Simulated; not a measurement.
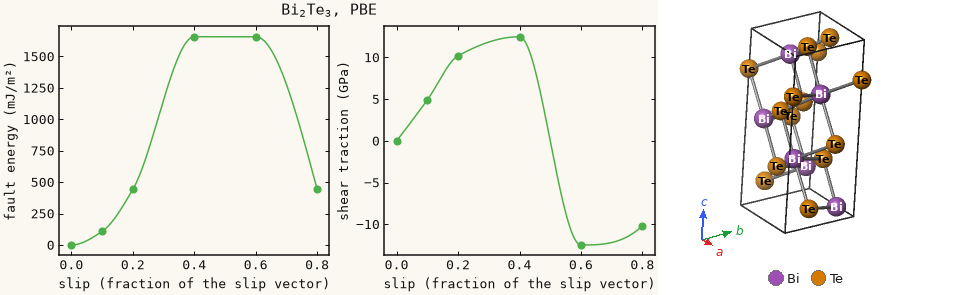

Computed with an electronic-structure code: rigid slide of a crystal across a plane by tilting cell vector c, one fault a cell, unrelaxed, by plane-wave density functional theory with PAW datasets, free energies less that of the undisturbed cell; scalar-relativistic. Level: PBE, no spin polarisation.

wave cutoff 420 eV; k mesh 3×8×3; occupations Gaussian; smearing width 0.05 eV; k shift (0, 0, 0) (mesh steps); start relaxed; height of the cut 0 (fraction of cell vector c); slip vector (0, 1) (multiples of cell vectors a and b).

The given structure:
```
CELL_PARAMETERS angstrom
0.00000 2.56722 -10.72289
-4.44655 0.00000 0.00000
-2.22327 11.55247 0.00000
ATOMIC_POSITIONS crystal
Bi 0.80838 0.86760 0.03776
Bi 0.80838 0.20093 0.37109
Bi 0.80838 0.53426 0.70442
Bi 0.19162 0.79907 0.17481
Bi 0.19162 0.13240 0.50814
Bi 0.19162 0.46574 0.84148
Te 0.00000 0.00000 0.77295
Te 0.00000 0.33333 0.10628
Te 0.00000 0.66667 0.43962
Te 0.35190 0.92799 0.91697
Te 0.35190 0.26132 0.25031
Te 0.35190 0.59466 0.58364
Te 0.64810 0.73868 0.29559
Te 0.64810 0.07201 0.62893
Te 0.64810 0.40534 0.96226
```

Fault energy and shear traction against slip for Bi₂Te₃, space group R-3m (No. 166). The cell is drawn beside the plot.

The points at slip 0.6 and 0.8 follow from computed ones by symmetry.

The highest fault energy among the points, a lower bound to the barrier to rigid slip along this vector, is 1660 mJ/m² at slip 0.4; no local minimum, hence no metastable fault, shows among the points. The shear traction goes from 0.00 GPa at slip 0.0 to −10.19 GPa at 0.8, not monotonically, with a high of 12.48 GPa at 0.4 and a low of −12.48 GPa at 0.6.

Caveats: odd k mesh can miss points on the zone edge.

Cost: 4 of the runs behind this (PBE single point; inputs of 15 atoms) needed 33 to 60 s of wall time each, on 2 threads of AMD EPYC 9R45 (Zen 5). Launch command: `dft run input.yaml --threads 2 --pin off --max-ram 5120MiB --backend cpu --events-out ev --progress --plain --runs-dir out`. The hosts were shared, so the times are rough. The program was a development build.
